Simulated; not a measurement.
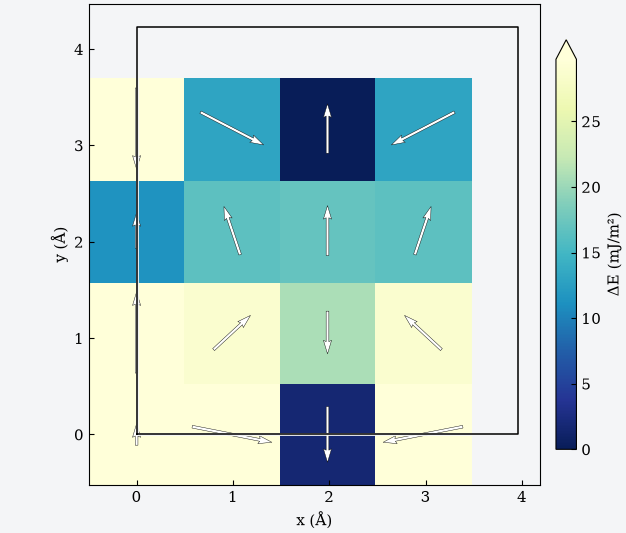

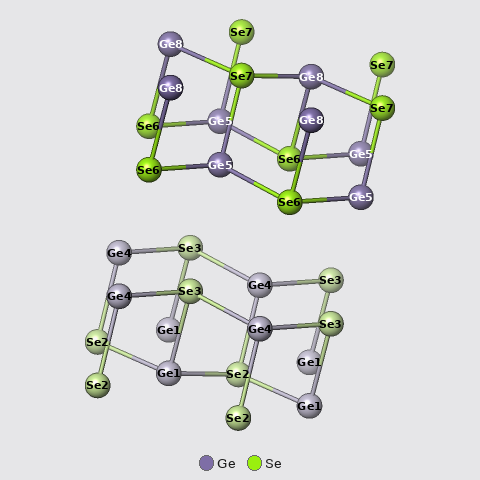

Energy landscape of a bilayer of two GeSe sheets, the upper one turned by 180 degrees about the normal (8 atoms in the cell). The upper layer of a bilayer is slid over the lower one; relaxed at each slide: nothing; the origin of the map has Se6 above Se3; the distance between the facing planes is held at 3.41 Å. Places are given modulo a cell vector. The map is drawn in real space over the plane of the slide. Grid: 4 × 4 points; 12 points were computed and 4 follow by symmetry. Energies are in mJ/m², from the lowest grid point. At a held distance the lowest stacking need not be the one that binds best once the distance relaxes. All numbers below come from an electronic-structure code, DFT PBE+D3(BJ), scalar-relativistic, plane waves, PAW. Settings: cutoff 420 eV, k-mesh 7×6×1, gaussian smearing 0.05 eV, no spin polarisation.

Drawn: one coloured cell a grid point, arrows along the force (downhill), their lengths compressed, the outline of one cell of the plane, one colour for all values above the top of the scale. The second picture is the structure at the lowest point; the lower layer is drawn fainter.

> Describe this landscape.

The lowest grid point is at (2/4, 3/4) of the cell vectors. The highest grid point, (0/4, 0/4) of the cell vectors, lies 66.9 mJ/m² above the lowest. Facing atoms of the upper layer at the lowest point: Ge above no special site, Se above no special site; at the highest: Ge above no special site, Se above Se.

The input of one point:

```yaml
crystal:
  lattice:
    - [3.9628573026, 0.0, 0.0]
    - [0.0, 4.2334888203, 0.0]
    - [0.0, 0.0, 22.7020382474]
  atoms:
    - { symbol: Ge, position: [0.75, 0.5989648969, 0.2021365096] }
    - { symbol: Se, position: [0.25, 0.0174857355, 0.1982200872] }
    - { symbol: Se, position: [0.75, 0.5174857355, 0.3127921399] }
    - { symbol: Ge, position: [0.25, 0.0989648969, 0.3088757175] }
    - { symbol: Ge, position: [0.75, 0.686006574, 0.4669153395] }
    - { symbol: Se, position: [1.25, 1.2674857355, 0.4629989171] }
    - { symbol: Se, position: [0.75, 0.7674857355, 0.5775709698] }
    - { symbol: Ge, position: [1.25, 1.186006574, 0.5736545474] }
basis:
  ecutwfc: 420
kpoints:
  mp_grid: { grid: [7, 6, 1] }
hamiltonian:
  xc: pbe
  pseudopotentials: { kind: paw, paw: { folder: soft_1 } }
  dispersion: d3bj
scf:
  occupations: { method: gaussian, width: 0.05 }
output:
  forces: true
  eigenvalues: true
efield:
  axis: 3
  dipole_correction: true
  ramp_width: 0.04
```

Each point was launched as `dft run input.yaml --threads 2 --pin off --max-ram 6144MiB --backend cpu --events-out ev --progress --plain --runs-dir out`. Time for the 12 points that were run: 14 min on 2 threads of Arm Neoverse N1, with other jobs on the host.
